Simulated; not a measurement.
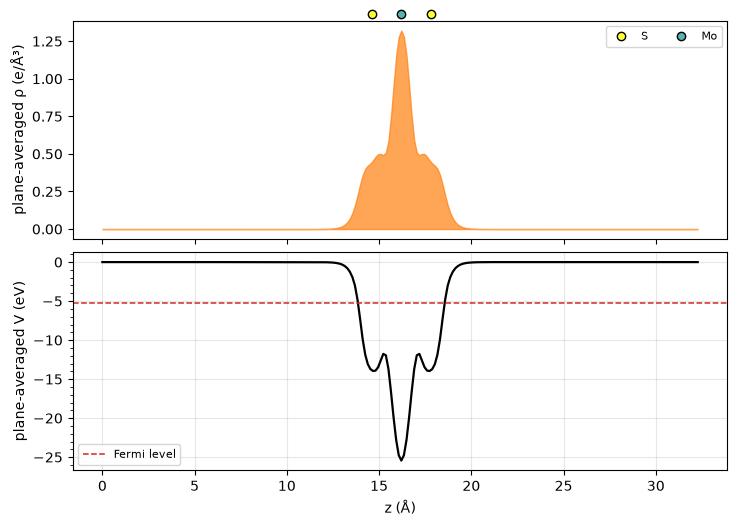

Figure 1: MoS$_{2}$ (slab). Plane average of the electrostatic potential (local pseudopotential plus Hartree) felt by an electron and of the valence pseudo-density across the slab. Circles mark the heights of the atoms.

Computed without spin polarisation.

Level of theory: DFT r2SCAN, scalar-relativistic, plane waves, PAW.

In a PAW calculation such maps are meaningful between the atoms, not at the nuclei.

How far below the vacuum level is the Fermi level?

Answer. The potential is flat in the vacuum, 5.20 eV above the Fermi level; this is the work function, the same on both faces.

What are the slab's thickness and the vacuum gap?

Answer. The outermost nuclei are 3.2 Å apart, in 3 atomic planes; the rest of the cell's height, 29.2 Å, is vacuum.

Time and hardware: the r2SCAN single point behind this (3 atoms in its input) took 17 s (wall time) on 2 threads of AMD EPYC 7R43 (Zen 3), with a peak memory of 1.2 GiB. The host was shared, and the program was a development build.
